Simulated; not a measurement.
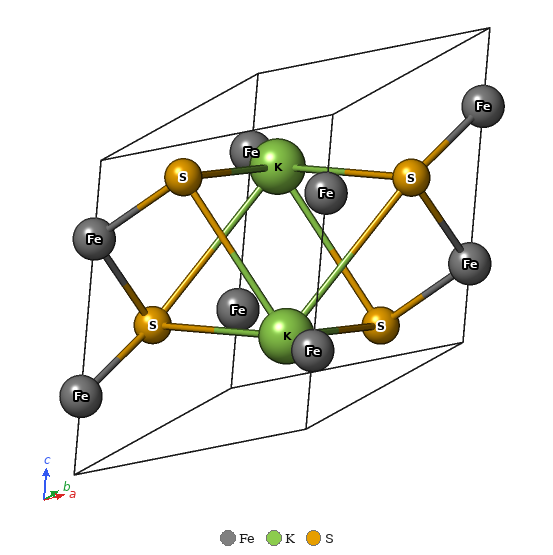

Shown here is a ball-and-stick view of the crystal, taken slightly off an axis. The outline marks the simulation cell.

```xyz
8
Lattice="3.5261 5.6198 0.0000 3.5261 -5.6198 0.0000 2.1385 0.0000 -4.9656" Properties=species:S:1:pos:R:3 pbc="T T T"
Fe    5.1300    5.6085   -3.7242
Fe    4.0607   -5.6085   -1.2414
K     5.1300   -1.6859   -3.7242
K     4.0607    1.6859   -1.2414
S     3.2740    1.2925   -4.3598
S     6.9860    1.2925   -3.0886
S     5.9168   -1.2925   -0.6058
S     2.2047   -1.2925   -1.8770
```

Calculation details: DFT, PAW plane waves, r2SCAN; E_cut = 500 eV, the zone sampled with 3×3×4 points, Gaussian smearing of 0.24 eV, collinear spins.

Question: How large are the site moments, and how do they order?

Answer: In the lowest state found: antiferromagnetic (within this cell). Site moments: 1 Fe +3.3 μB and 1 Fe −3.3 μB. The net spin moment of the whole cell is 0.0 μB.

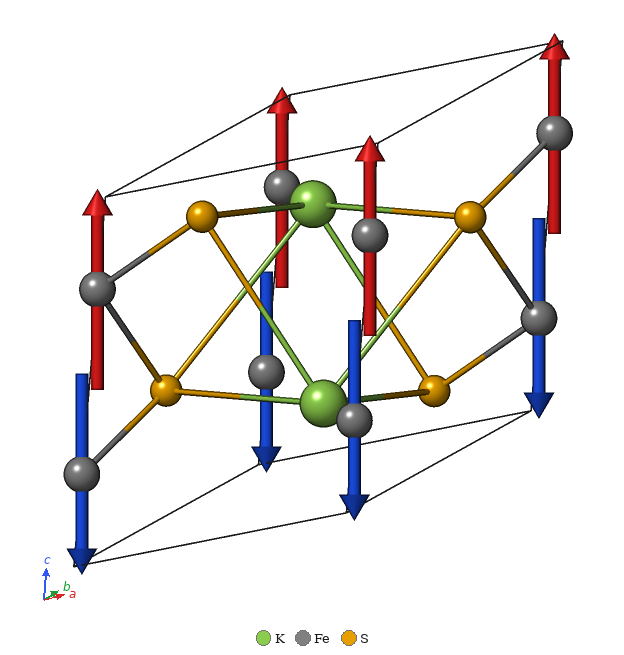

Arrows are the site magnetic moments above 0.25 μB (those induced on non-metal atoms are left out); longer means larger, and red and blue are up and down (without spin-orbit coupling the axis itself is arbitrary).

Provenance: an entry, possibly a prediction, of the Crystallography Open Database, scaled to 101.0 % of the listed volume; not relaxed. A calculation with the program used it as input.

Cost: the run behind this (8 atoms in its input) took 5.9 min (wall time) on one thread (processor not recorded). The program was a development build.
